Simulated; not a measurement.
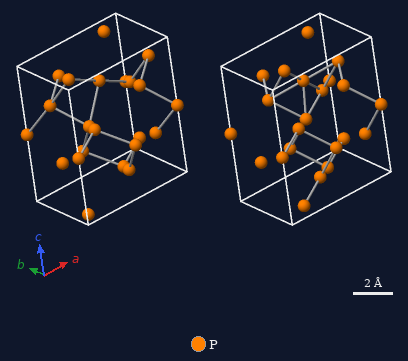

Two geometries of a defect cell of composition P, drawn at one scale. One is the start of a relaxation, the other its converged end. Style: ball-and-stick. Shown: the cell of the calculation (origin shifted), slightly off an axis.

Theory: DFT PBE+D3(BJ), scalar-relativistic, plane waves, PAW. Set-up: plane-wave cutoff 420 eV; k-point mesh 6 × 6 × 6; occupations gaussian; smearing width 0.1 eV; mesh shifted by (0.5, 0.5, 0.5); no spin polarisation; atoms relaxed in a fixed cell; force threshold 0.025 eV/Å; at most 45 steps.

> Which one is relaxed?

The left one is the relaxed one. Case: P interstitial, charge +0, atoms relaxed at the host's cell. The largest moves, 0.82 Å, are those of P atoms. The cell doesn't change. Some distances before and after: P–P 2.250 → 3.641 Å, P–P 3.593 → 2.360 Å, P–P 3.593 → 2.672 Å, P–P 2.087 → 2.866 Å. New near contacts form, among them: P–P (3.16 → 2.54 Å), P–P (3.16 → 2.57 Å), P–P (3.59 → 2.36 Å). Near contacts open, among them: P–P (2.09 → 2.87 Å). Among the angles between lasting bonds that change: P–P–P 68.2° → 98.3°, P–P–P 111.8° → 81.7°, P–P–P 58.8° → 75.6°. The energy falls by 5.876 eV per cell of the calculation in 11 geometry steps. Largest force component: 4.7 eV/Å at the start, 0.011 eV/Å at the end.

Limits of the set-up: the periodic images lie only 6.8 Å apart, so the values are limited by the cell's size.

Cost: the PBE+D3(BJ) relaxation behind this (17 atoms in its input) took 3.8 min of wall time on 4 threads of Intel Xeon 6975P-C (Granite Rapids), with a peak memory of 1.7 GiB. The command was `dft run input.yaml --threads 4 --pin off --max-ram 10240MiB --backend cpu --events-out ev --progress --plain --runs-dir out`. The machine was shared with other jobs. The program was a development build.
